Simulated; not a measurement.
## Al3Cu: a changed input and its effect

System: Al3Cu (P4/mmm, 8 atoms in the cell).
Method of the first run: DFT PBEsol, scalar-relativistic, plane waves, PAW, no spin polarisation.

The structure derives from a Materials Project entry. Text and figures count atoms from 1; the logs count them from 0 in places.

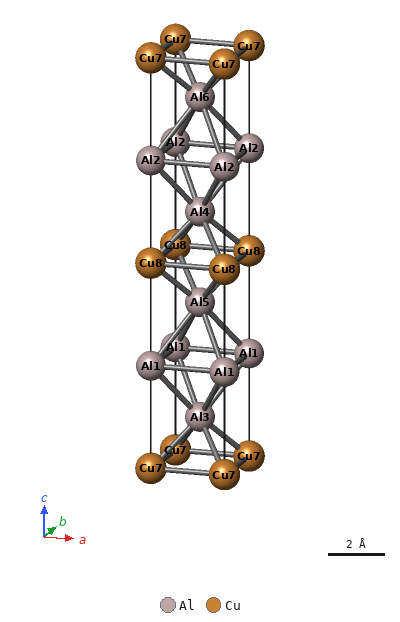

The input geometry (ball-and-stick view of the cell of the calculation, seen slightly off an axis; atoms are numbered from 1 in the order of the input).

## The input, the first run
```yaml
crystal:
  lattice:
    - [2.7796830131, 0.0, 0.0]
    - [0.0, 2.7796830131, 0.0]
    - [0.0, 0.0, 15.2059141556]
  atoms:
    - { symbol: Al, position: [0.0, 0.0, 0.25] }
    - { symbol: Al, position: [0.0, 0.0, 0.75] }
    - { symbol: Al, position: [0.5, 0.5, 0.1103442137] }
    - { symbol: Al, position: [0.5, 0.5, 0.6103442137] }
    - { symbol: Al, position: [0.5, 0.5, 0.3896557863] }
    - { symbol: Al, position: [0.5, 0.5, 0.8896557863] }
    - { symbol: Cu, position: [0.0, 0.0, 0.0] }
    - { symbol: Cu, position: [0.0, 0.0, 0.5] }
basis:
  ecutwfc: 420
kpoints:
  mp_grid: { grid: [18, 18, 4] }
hamiltonian:
  xc: pbesol
scf:
  occupations: { method: gaussian, width: 0.15 }
output:
  forces: true
  stress: true
  eigenvalues: true
  write_density: true
  write_potential: true
  elf: true
  volumetric_format: npy
```

Launched with:
```bash
dft run input.yaml --threads 2 --pin off --max-ram 5120MiB --backend cpu --events-out ev --progress --plain --runs-dir out
```

Hardware: 2 threads of AMD EPYC (Zen 3), 189 GiB of memory available, shared host.

## Output, shortened to warnings, some set-up lines, iterations and results (the first run)
```
Basis set: ecut = 420 eV, 2335 PW (Γ), exchange–correlation on 40×40×216 points (8 copies of the dense FFT grid, shifted against one another)
Symmetry: 32 space group operations
k-points: 165 of 1296
Initial density: superposition of atomic densities (neutral atoms: chi_scale 0, normalization atom), corrected by the library's trained network
[...]
SCF iter   1: F=—  HF=-16325.650689 eV  |F-HF|=—  |Δ(HF+E_count)|=         —  Δρ=8.64e-3  dr2=5.14e-2  ethr=1.77e-3  ⟨swp⟩=7.1  Hψ=27118  notcnv=0
SCF iter   2: F=—  HF=-16325.641321 eV  |F-HF|=—  |Δ(HF+E_count)|=   9.37e-3  Δρ=1.42e-3  dr2=1.42e-2  ethr=9.18e-5  ⟨swp⟩=2.2  Hψ=10264  notcnv=0  defer=2
SCF iter   3: F=—  HF=-16325.640007 eV  |F-HF|=—  |Δ(HF+E_count)|=   1.31e-3  Δρ=1.10e-3  dr2=6.49e-3  ethr=2.54e-5  ⟨swp⟩=1.0  Hψ=5669  notcnv=0  defer=2
SCF iter   4: F=—  HF=-16325.638998 eV  |F-HF|=—  |Δ(HF+E_count)|=   1.01e-3  Δρ=4.33e-4  dr2=2.44e-4  ethr=1.16e-5  ⟨swp⟩=2.0  Hψ=6966  notcnv=0  defer=2
SCF iter   5: F=—  HF=-16325.638972 eV  |F-HF|=—  |Δ(HF+E_count)|=   2.53e-5  Δρ=6.54e-5  dr2=3.05e-5  ethr=4.35e-7  ⟨swp⟩=1.8  Hψ=6817  notcnv=0  defer=2
SCF iter   6: F=—  HF=-16325.639172 eV  |F-HF|=—  |Δ(HF+E_count)|=   2.00e-4  Δρ=1.22e-5  dr2=1.87e-7  ethr=5.44e-8  ⟨swp⟩=2.0  Hψ=6792  notcnv=0  defer=2
SCF iter   7: F=-16325.639173 eV  HF=-16325.639173 eV  |F-HF|=8.39e-9  |Δ(HF+E_count)|=   1.06e-7  Δρ=3.34e-6  dr2=1.36e-8  ethr=1.79e-10  ⟨swp⟩=11.8  Hψ=37684  notcnv=0
SCF 1 converged in 7 iterations: F = -16325.639173 eV  dr2 = 1.36e-8
SCF converged after 7 iterations
Free energy (F): -16325.639173 eV
Harris-Foulkes:  -16325.639173 eV  (|F-HF|=8.39e-9)
Internal energy: -16325.615455 eV  (E = F + TS)
E sigma→0 (E₀):  -16325.627314 eV
Entropy (-TS):   -0.023718 eV (-2.965 meV/atom)
Fermi energy:    10.201818 eV
--- Per-component energies (eV) ---
  E_band       = -903.858747
  E_kinetic    = 741.506099
  E_local      = -15122.981465  (includes V_loc(G=0)·N_el)
  E_nonlocal   = 838.819343
  E_hartree    = 6979.979580
  E_xc         = -417.546017
  E_vxc        = -409.789094  (∫ρ·V_xc dr)
  E_paw        = -5976.008132  (= ΣΔE_a)
  E_vpaw       = -911.380074  (= ΣTr[D̂ρ^β])
  E_aug_tail   = 0.000522  (compensation charges beyond the density's cutoff)
  E_ewald      = -3369.912623
  E_core_change = 0.527239  (= ΣΔE_core)
  E_smearing   = -0.023718  (= −TS)
  E_closure    = 0.000000  (closes the sum)
  Σ components = -16325.639173   (vs F -16325.639173, Δ=0.00e0)
--- Forces (eV/Å), atoms counted from 1 ---
  atom   1  Al     0.00000000     0.00000000     0.00000000
  atom   2  Al     0.00000000     0.00000000     0.00000000
  atom   3  Al     0.00000000     0.00000000     0.04649828
  atom   4  Al     0.00000000     0.00000000     0.04649828
  atom   5  Al     0.00000000     0.00000000    -0.04649828
  atom   6  Al     0.00000000     0.00000000    -0.04649828
  atom   7  Cu     0.00000000    -0.00000000     0.00000000
  atom   8  Cu     0.00000000    -0.00000000     0.00000000
  max |Σ_I F_I| component: 1.39e-17 eV/Å
--- Stress (GPa, compression-positive) ---
        0.086138      -0.000000       0.000000
        0.000000       0.086138       0.000000
        0.000000       0.000000      -0.240751
  P = ⅓ Tr σ = -0.0228 GPa (-0.228 kbar)
```

The input of the second run differs as follows (lines with − go, lines with + come):
```diff
-  ecutwfc: 420
+  ecutwfc: "300 eV"
-  mp_grid: { grid: [18, 18, 4] }
+  mp_grid: { grid: [12, 12, 3] }
+  mixing: { algorithm: broyden, beta: 0.2 }
-  write_density: true
-  write_potential: true
-  elf: true
-  volumetric_format: npy
```

Predict how the results change.

The free energy of the second run is 98.2 meV per atom higher, the joint effect of these numerical settings. The pressure goes from −0.02 to 0.66 GPa. The largest force goes from 0.046 to 0.071 eV/Å. The SCF takes 11 iterations against 7. The irreducible k-points go from 165 to 56. The plane waves at Γ go from 2335 to 1359. On the same kind of shared host the second run took about 0.26 times as long.

## Output, shortened to warnings, some set-up lines, iterations and results (the second run)
```
Warning: basis.ecutwfc = 300 eV is below the records' recommended 420 eV, and the density's cutoff is lower with it unless basis.ecutrho_ratio is high enough to keep the records' density cutoff: compare with a run at a higher cutoff
Basis set: ecut = 300 eV, 1359 PW (Γ), exchange–correlation on 32×32×180 points (8 copies of the dense FFT grid, shifted against one another)
Symmetry: 32 space group operations
k-points: 56 of 432
Initial density: superposition of atomic densities (neutral atoms: chi_scale 0, normalization atom), corrected by the library's trained network
[...]
SCF iter   1: F=—  HF=-16324.919788 eV  |F-HF|=—  |Δ(HF+E_count)|=         —  Δρ=1.04e-2  dr2=7.06e-2  ethr=1.77e-3  ⟨swp⟩=7.1  Hψ=9085  notcnv=0
SCF iter   2: F=—  HF=-16324.868345 eV  |F-HF|=—  |Δ(HF+E_count)|=   5.14e-2  Δρ=5.08e-3  dr2=7.84e-2  ethr=1.26e-4  ⟨swp⟩=2.2  Hψ=3960  notcnv=0  defer=2  κ⁻¹=1.0e0(r=1)
SCF iter   3: F=—  HF=-16324.867166 eV  |F-HF|=—  |Δ(HF+E_count)|=   1.18e-3  Δρ=5.54e-3  dr2=8.00e-2  ethr=1.26e-4  ⟨swp⟩=1.0  Hψ=1896  notcnv=0  defer=2  κ⁻¹=6.6e-4(r=2)
SCF iter   4: F=—  HF=-16324.845799 eV  |F-HF|=—  |Δ(HF+E_count)|=   2.14e-2  Δρ=2.24e-3  dr2=1.89e-3  ethr=1.26e-4  ⟨swp⟩=2.0  Hψ=2197  notcnv=0  defer=2  κ⁻¹=2.1e-6(r=3)
SCF iter   5: F=—  HF=-16324.846527 eV  |F-HF|=—  |Δ(HF+E_count)|=   7.28e-4  Δρ=2.88e-3  dr2=5.43e-3  ethr=3.38e-6  ⟨swp⟩=2.3  Hψ=2834  notcnv=0  defer=2  κ⁻¹=2.0e-6(r=4)
SCF iter   6: F=—  HF=-16324.852971 eV  |F-HF|=—  |Δ(HF+E_count)|=   6.44e-3  Δρ=9.51e-4  dr2=6.80e-4  ethr=3.38e-6  ⟨swp⟩=2.0  Hψ=3456  notcnv=0  defer=2  κ⁻¹=1.6e-6(r=5)
SCF iter   7: F=—  HF=-16324.853145 eV  |F-HF|=—  |Δ(HF+E_count)|=   1.75e-4  Δρ=7.00e-4  dr2=4.24e-4  ethr=1.21e-6  ⟨swp⟩=1.0  Hψ=1896  notcnv=0  defer=2  κ⁻¹=9.2e-7(r=6)
SCF iter   8: F=—  HF=-16324.853200 eV  |F-HF|=—  |Δ(HF+E_count)|=   5.47e-5  Δρ=1.87e-4  dr2=2.95e-5  ethr=7.57e-7  ⟨swp⟩=2.5  Hψ=3304  notcnv=0  defer=2  κ⁻¹=8.3e-9(r=7)
SCF iter   9: F=—  HF=-16324.853193 eV  |F-HF|=—  |Δ(HF+E_count)|=   6.93e-6  Δρ=4.10e-5  dr2=2.45e-6  ethr=5.28e-8  ⟨swp⟩=1.1  Hψ=1973  notcnv=0  defer=7  κ⁻¹=2.1e-9(r=8)
SCF iter  10: F=—  HF=-16324.853194 eV  |F-HF|=—  |Δ(HF+E_count)|=   4.42e-7  Δρ=1.08e-5  dr2=1.21e-7  ethr=4.37e-9  ⟨swp⟩=2.8  Hψ=3352  notcnv=0  defer=7  κ⁻¹=1.6e-9(r=8)
SCF iter  11: F=-16324.853194 eV  HF=-16324.853194 eV  |F-HF|=2.80e-9  |Δ(HF+E_count)|=   1.73e-8  Δρ=3.60e-6  dr2=1.11e-8  ethr=1.79e-10  ⟨swp⟩=8.2  Hψ=7169  notcnv=0
SCF 1 converged in 11 iterations: F = -16324.853194 eV  dr2 = 1.11e-8
SCF converged after 11 iterations
Stability not checked: this state was not tested for a lower state beside it, because the mixer in use, unlike msr1, does not test its closes by its own steps (another_mixer; see scf.mixing.algorithm and scf.lower_state_search)
Free energy (F): -16324.853194 eV
Harris-Foulkes:  -16324.853194 eV  (|F-HF|=2.80e-9)
Internal energy: -16324.823449 eV  (E = F + TS)
E sigma→0 (E₀):  -16324.838321 eV
Entropy (-TS):   -0.029744 eV (-3.718 meV/atom)
Fermi energy:    10.183849 eV
--- Per-component energies (eV) ---
  E_band       = -906.544206
  E_kinetic    = 741.060363
  E_local      = -15145.720440  (includes V_loc(G=0)·N_el)
  E_nonlocal   = 865.041706
  E_hartree    = 6999.588019
  E_xc         = -416.725501
  E_vxc        = -408.715644  (∫ρ·V_xc dr)
  E_paw        = -5998.673509  (= ΣΔE_a)
  E_vpaw       = -957.360347  (= ΣTr[D̂ρ^β])
  E_aug_tail   = -0.008702  (compensation charges beyond the density's cutoff)
  E_ewald      = -3369.912623
  E_core_change = 0.527239  (= ΣΔE_core)
  E_smearing   = -0.029744  (= −TS)
  E_closure    = 0.000000  (closes the sum)
  Σ components = -16324.853194   (vs F -16324.853194, Δ=0.00e0)
--- Forces (eV/Å), atoms counted from 1 ---
  atom   1  Al     0.00000000     0.00000000     0.00000000
  atom   2  Al     0.00000000     0.00000000     0.00000000
  atom   3  Al    -0.00000000    -0.00000000     0.07058366
  atom   4  Al    -0.00000000    -0.00000000     0.07058366
  atom   5  Al    -0.00000000     0.00000000    -0.07058366
  atom   6  Al    -0.00000000     0.00000000    -0.07058366
  atom   7  Cu     0.00000000    -0.00000000     0.00000000
  atom   8  Cu     0.00000000    -0.00000000     0.00000000
  max |Σ_I F_I| component: 1.39e-17 eV/Å
--- Stress (GPa, compression-positive) ---
        0.871727      -0.000000       0.000000
        0.000000       0.871727       0.000000
        0.000000       0.000000       0.230127
  P = ⅓ Tr σ = 0.6579 GPa (6.579 kbar)
```

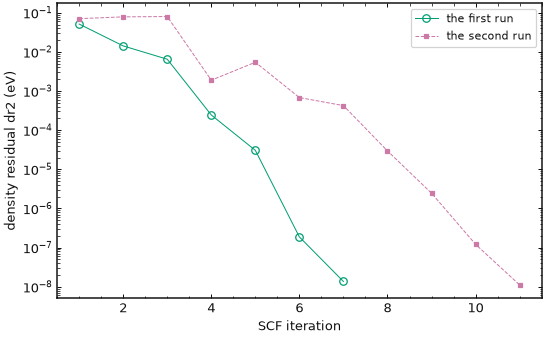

Convergence of the two runs: density residual dr2 against the SCF iteration. The first run takes 7 iterations in all, and the second run takes 11.

## The two runs side by side

| quantity | the first run | the second run |
| --- | --- | --- |
| outcome | converged | converged |
| free energy per atom (eV) | −2040.7049 | −2040.6066 |
| energy per atom, smearing taken to zero (eV) | −2040.7034 | −2040.6048 |
| gap on the mesh (eV) | 0.00 | 0.00 |
| pressure (GPa) | −0.02 | 0.66 |
| largest force (eV/Å) | 0.046 | 0.071 |
| SCF iterations | 7 | 11 |
| irreducible k-points | 165 | 56 |
| plane waves at Γ | 2335 | 1359 |
| wall time (shared host) | 71 s | 18 s |

For the second run: These settings are looser than, or depart from, a standard set-up, so the numbers are not reference values for this system. Warnings: the cutoff is below the recommended one.
